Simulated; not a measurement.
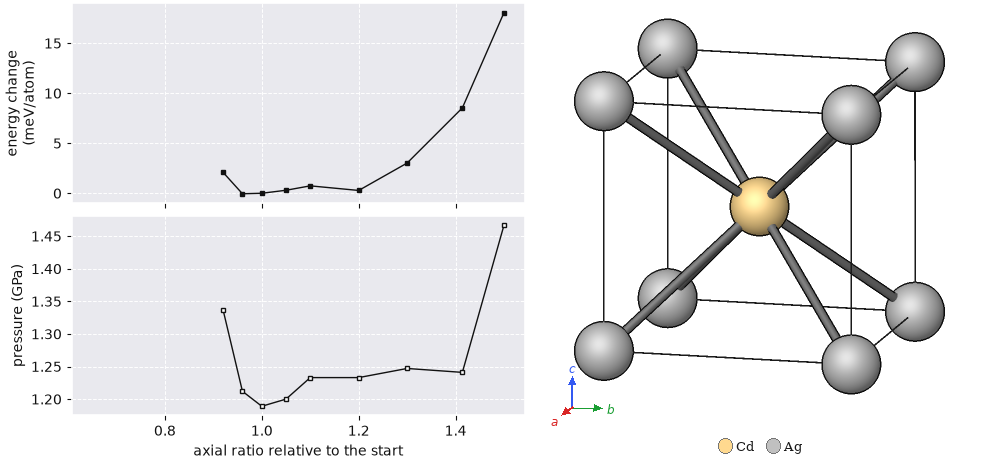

The figure shows the energy change and pressure against relative axial ratio for CdAg, space group Pm-3m (No. 221). The cell is drawn beside the plot.

Starting cell:
```xyz
2
Lattice="3.3300 0.0000 0.0000 0.0000 3.3300 0.0000 0.0000 0.0000 3.3300" Properties=species:S:1:pos:R:3 pbc="T T T"
Cd    1.6650    1.6650    1.6650
Ag    0.0000    0.0000    0.0000
```

Calculation: deformation of a crystal at fixed volume, lengths along the axis scaled against those across it, fractional coordinates fixed, by plane-wave density functional theory with PAW datasets, free energies less that of the undisturbed cell, pressure positive in compression; scalar-relativistic. Level: r2SCAN, no spin polarisation.

```
       setting                              value
   wave cutoff                             500 eV
        k mesh                           16×16×16
   occupations                           Gaussian
smearing width                            0.15 eV
       k shift             (0, 0, 0) (mesh steps)
         start                           as given
          path                         tetragonal
axis direction  (0, 0, 1) (Cartesian unit vector)
```

The points at relative axial ratio 0.650, 0.707, 0.780 and 0.850 are left out of the plot. What values does the calculation give there?

| axial ratio relative to the start | energy change (meV/atom) | pressure (GPa) |
| --- | --- | --- |
| 0.650 | 394 | 15.1 |
| 0.707 | 187 | 8.2 |
| 0.780 | 66 | 3.5 |
| 0.850 | 18 | 1.8 |

Limits of the calculation: reference crystal is not relaxed.

Time and hardware: 13 of the runs behind this (r2SCAN single point; inputs of 2 atoms) needed 21 to 53 s of wall time each (median 45 s), on one thread of Arm Neoverse V1. Launch command: `dft run input.yaml --threads 1 --pin off --max-ram 2560MiB --backend cpu --events-out ev --progress --plain --runs-dir out`. The hosts were shared, so the times are rough. The program was a development build.
